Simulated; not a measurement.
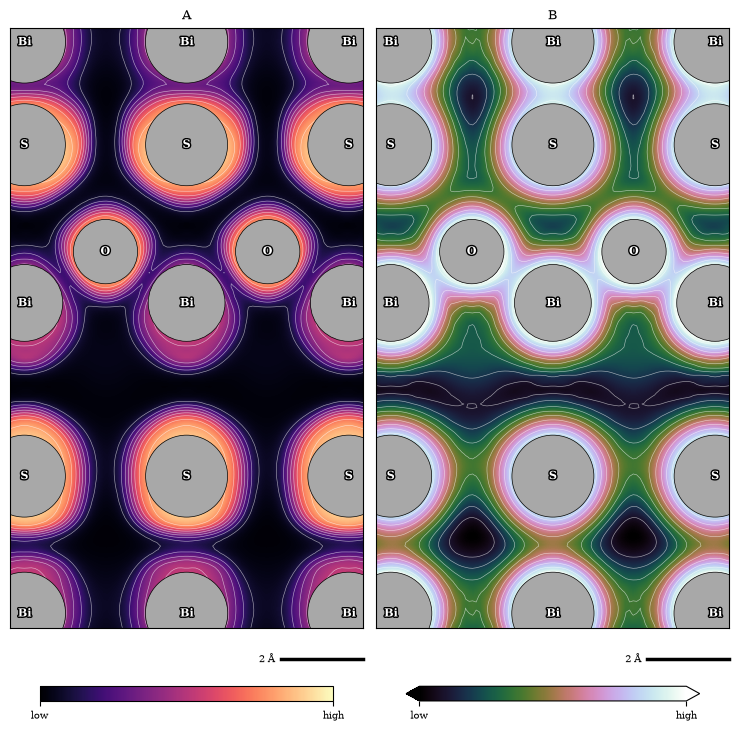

Bi$_{2}$S$_{2}$O: 2 fields on the (100) plane of the conventional cell, with unlabelled colour scales. Grey discs cover the atomic cores.

Space group P4/nmm; a cell that goes back to a database of computed crystals (as listed there, or changed since), not necessarily the ambient phase; started from the database structure prototype, which need not be the ambient phase.

Computed with DFT, PBE0, plane waves, PAW.

**The panels show electron localisation function and valence pseudo-density in some order. Assign them.**

Panel A: electron localisation function. Panel B: valence pseudo-density. From the grid: Bi–O (2.34 Å): the density is about 0.46 e/Å³ at the midpoint; the ELF peaks at about 0.85 in the valence shell of O, 0.6 Å from its nucleus, and drops to about 0.20 between the two atoms; no shared electron pair shows on this line. Bi–S (2.50 Å): ρ is about 0.56 e/Å³ halfway; the ELF peaks at about 0.80 in the valence shell of S, 0.8 Å from its nucleus, and is about 0.50 at the midpoint.

Cost: the PBE0 single point behind this (10 atoms in its input) took 3.3 min of wall time on 4 threads of Arm Neoverse V1, with a peak memory of 3.7 GiB. The host was shared with other jobs. The program was a development build.
